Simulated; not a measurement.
```
CELL_PARAMETERS angstrom
3.55749 0.00000 0.00000
0.00000 3.55749 0.00000
0.00000 0.00000 5.11106
ATOMIC_POSITIONS crystal
Zr 0.00000 0.00000 0.00000
Zr 0.50000 0.50000 0.50000
O 0.00000 0.50000 0.20709
O 0.00000 0.50000 0.70709
O 0.50000 0.00000 0.29291
O 0.50000 0.00000 0.79291
```

Space group P4₂/nmc.

All numbers below come from an electronic-structure code, DFT, LDA, PAW with the program's default frozen-core files, scalar-relativistic; relaxation of cell and atoms.

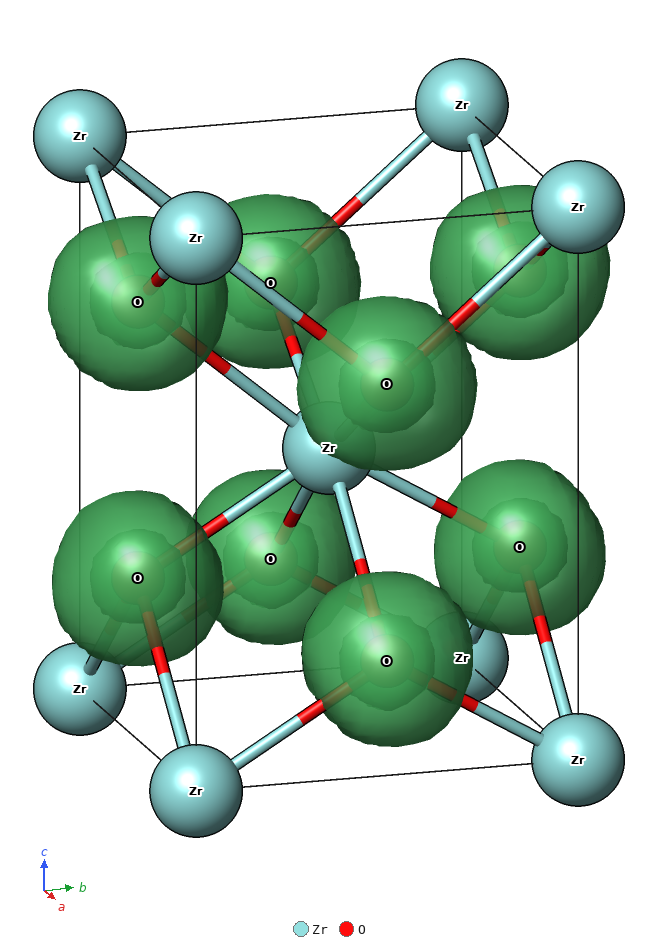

ZrO₂. Isosurface of the ELF at 0.75 (green), seen slightly off an axis. Core shells and regions of very low density are left out. Sticks mark near contacts.

In a PAW calculation such maps are meaningful between the atoms, not at the nuclei.

What do the ELF domains correspond to?

The ELF exceeds this value in four regions wrapped around O (the valence shell of each), counted in one cell of 6 atoms. Any copies at cell faces, edges or corners count once.

Values along the shortest contacts:
Zr–O (2.07 Å): the ELF peaks at about 0.85 in the valence shell of O, 0.6 Å from its nucleus, and drops to about 0.25 between the two atoms; no shared electron pair shows on this line. Zr–O (2.32 Å): the ELF peaks at about 0.85 in the valence shell of O, 0.6 Å from its nucleus, and drops to about 0.15 between the two atoms; no shared electron pair shows on this line.

The LDA relaxation behind this (6 atoms in its input) took 23 s (wall time) on 2 threads of Arm Neoverse V2, with a peak memory of 0.4 GiB. The command was `dft run input.yaml --threads 2 --pin off --max-ram 6144MiB --backend cpu --events-out ev --progress --plain --runs-dir out`. The host was shared, so the time is rough. The program was a development build.
